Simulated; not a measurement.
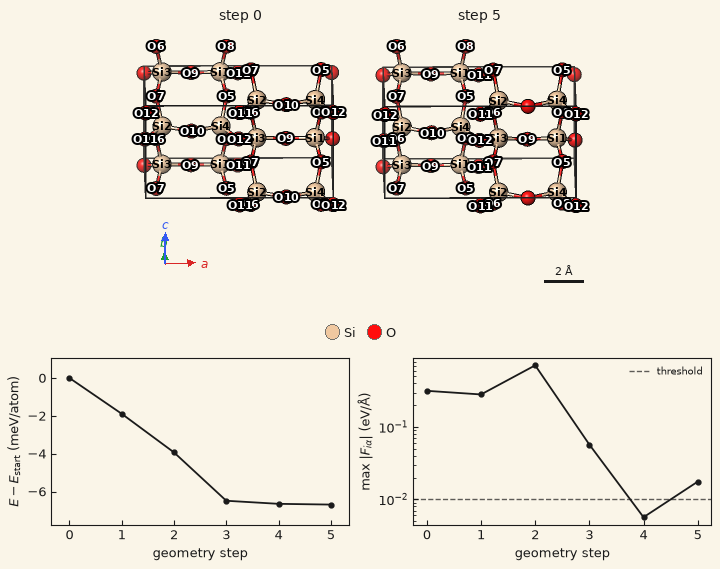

First and last geometry of a relaxation of solid SiO$_{2}$ (set up in Ima2), with the history of the run. The picture is a ball-and-stick view of the conventional cell (2 times the calculation's cell), seen from a free direction. Lengths and directions refer to the drawn axes.

Case: volume × 0.94, shape and atoms relaxed.

These are results of DFT r2SCAN, scalar-relativistic, plane waves, PAW, not measurements.

The input:
```yaml
crystal:
  lattice:
    - [-4.8916533101, 4.1488027433, 2.4837420717]
    - [4.8916533101, -4.1488027433, 2.4837420717]
    - [4.8916533101, 4.1488027433, -2.4837420717]
  atoms:
    - { symbol: Si, position: [0.8517395531, 0.5943000131, 0.4455615936] }
    - { symbol: Si, position: [0.1487384195, 0.4061779595, 0.5544384064] }
    - { symbol: Si, position: [0.8517395531, 0.9061779595, 0.75743954] }
    - { symbol: Si, position: [0.1487384195, 0.0943000131, 0.24256046] }
    - { symbol: O, position: [0.9035319437, 0.7621858376, 0.2675701218] }
    - { symbol: O, position: [0.4946157158, 0.6359618219, 0.7324298782] }
    - { symbol: O, position: [0.9035319437, 0.1359618219, 0.6413461061] }
    - { symbol: O, position: [0.4946157158, 0.2621858376, 0.3586538939] }
    - { symbol: O, position: [0.9365182578, 0.7809256225, 0.6555926353] }
    - { symbol: O, position: [0.1253329872, 0.2809256225, 0.3444073647] }
    - { symbol: O, position: [0.0758687454, 0.5758687454, 0.5] }
    - { symbol: O, position: [0.0758687454, 0.0758687454, 0.0] }
basis:
  ecutwfc: 500
kpoints:
  mp_grid: { grid: [6, 6, 6] }
hamiltonian:
  xc: r2scan
scf:
  occupations: { method: gaussian, width: 0.02 }
output:
  forces: true
  stress: true
  eigenvalues: true
relax:
  adjacent_minimum: "off"
  f_tol: 0.01
  max_steps: 30
  cell: { stress_tol: 0.1, fix: [volume] }
```

Launched with:
```bash
dft run input.yaml --threads 2 --pin off --max-ram 5120MiB --backend cpu --events-out ev --progress --plain --runs-dir out
```

> What do the curves and the structures tell?

The run was cut off at its time limit before it had confirmed the relaxation, so the last structure need not be the relaxed one. The energy falls by 6.7 meV per atom in 5 geometry steps. Largest force component: 0.32 eV/Å at the start, 0.018 eV/Å at the end. Pressure: 5.74 GPa at the start and 1.66 GPa at the end. The largest moves relative to the cell, 0.099 Å, are those of O5, O6, O7 and O8. O5 goes along [−2 −3 3]. By element the largest moves are O 0.099 Å, Si 0.036 Å. The drawn cell changes at constant volume: a 9.783 → 9.970 Å (+1.9 %), b 8.298 → 8.193 Å (−1.3 %), c 4.967 → 4.936 Å (−0.6 %). Among the contacts that change: Si1–O5 1.599 → 1.616 Å, Si1–O8 1.595 → 1.612 Å, Si1–O11 1.583 → 1.598 Å. Among the angles between lasting bonds that change: Si1–O9–Si3 145.5° → 141.8°, Si3–O12–Si4 152.5° → 148.9°, Si1–O5–Si4 140.0° → 136.6°. The space group stays Ima2 (No. 46).

Cost: the r2SCAN fixed-volume relaxation behind this (12 atoms in its input) was stopped at its time limit after 5.7 min of wall time on 2 threads of Arm Neoverse V1, with a peak memory of 1.2 GiB. The host was shared, and the program was a development build.
